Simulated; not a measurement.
Ta₂Si (slab)

Input file:

```
crystal:
  lattice:
    - [5.0628545095, 0.0, 0.0]
    - [-2.5117325393, 4.3958725454, 0.0]
    - [0.0, 0.0, 27.3774578373]
  atoms:
    - { symbol: Ta, position: [0.25, 0.75, 0.2739480066] }
    - { symbol: Ta, position: [0.5866840714, 0.4133159286, 0.3261909488] }
    - { symbol: Ta, position: [0.9133159286, 0.0866840714, 0.3261909488] }
    - { symbol: Ta, position: [0.25, 0.75, 0.3784338911] }
    - { symbol: Si, position: [0.25, 0.25, 0.4061631578] }
    - { symbol: Si, position: [0.75, 0.75, 0.4061631578] }
    - { symbol: Ta, position: [0.75, 0.25, 0.4338924244] }
    - { symbol: Ta, position: [0.0866840714, 0.9133159286, 0.4861353667] }
    - { symbol: Ta, position: [0.4133159286, 0.5866840714, 0.4861353667] }
    - { symbol: Ta, position: [0.75, 0.25, 0.5383783089] }
    - { symbol: Si, position: [0.75, 0.75, 0.5661075756] }
    - { symbol: Si, position: [0.25, 0.25, 0.5661075756] }
    - { symbol: Ta, position: [0.25, 0.75, 0.5938368422] }
    - { symbol: Ta, position: [0.5866840714, 0.4133159286, 0.6460797845] }
    - { symbol: Ta, position: [0.9133159286, 0.0866840714, 0.6460797845] }
    - { symbol: Ta, position: [0.25, 0.75, 0.6983227267] }
    - { symbol: Si, position: [0.25, 0.25, 0.7260519934] }
    - { symbol: Si, position: [0.75, 0.75, 0.7260519934] }
basis:
  ecutwfc: 420
kpoints:
  mp_grid: { grid: [8, 8, 1] }
hamiltonian:
  xc: pbe
scf:
  occupations: { method: gaussian, width: 0.1 }
output:
  forces: true
  eigenvalues: true
  write_density: true
  write_potential: true
  elf: true
  volumetric_format: npy
relax:
  adjacent_minimum: "off"
  f_tol: 0.02
  max_steps: 60
efield:
  axis: 3
  dipole_correction: true
  ramp_width: 0.04
```

Command:

```sh
dft run input.yaml --threads 2 --pin off --max-ram 5120MiB --backend cpu --events-out ev --progress --plain --runs-dir out
```

The fields are those of the run's last geometry, not of the input's.

Method: DFT PBE, scalar-relativistic, plane waves, PAW.

What can the converged valence pseudo-density and electron localisation function tell about the bonding?

Ta–Si (2.65 Å): ρ at the midpoint is about 0.34 e/Å³; the ELF peaks at about 0.65 in the valence shell of Si, 0.9 Å from its nucleus, and is about 0.30 at the midpoint.
Ta–Ta (2.83 Å): ρ at the midpoint is about 0.32 e/Å³; the ELF is about 0.35 at the midpoint.

Does the calculation give a band gap?

It has no gap at the Fermi level in this calculation.

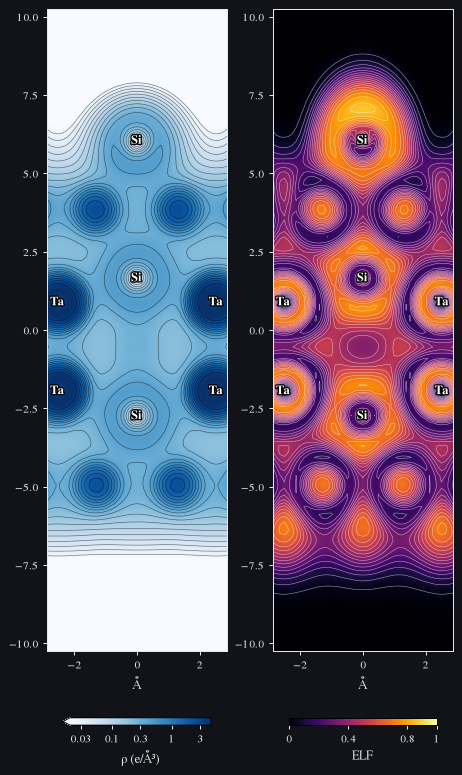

Computed valence pseudo-density and electron localisation function on the (010) plane of the calculation cell, a cut from vacuum to vacuum, in this order. Atoms just off the plane (Ta, 0.7 Å away) can leave unmarked features too.

Timing: the PBE relaxation behind this (18 atoms in its input) took 16 min on 2 threads of Intel Xeon at 2.5 GHz (Skylake/Cascade Lake), with a peak memory of 1.7 GiB. The host was shared, and the program was a development build.
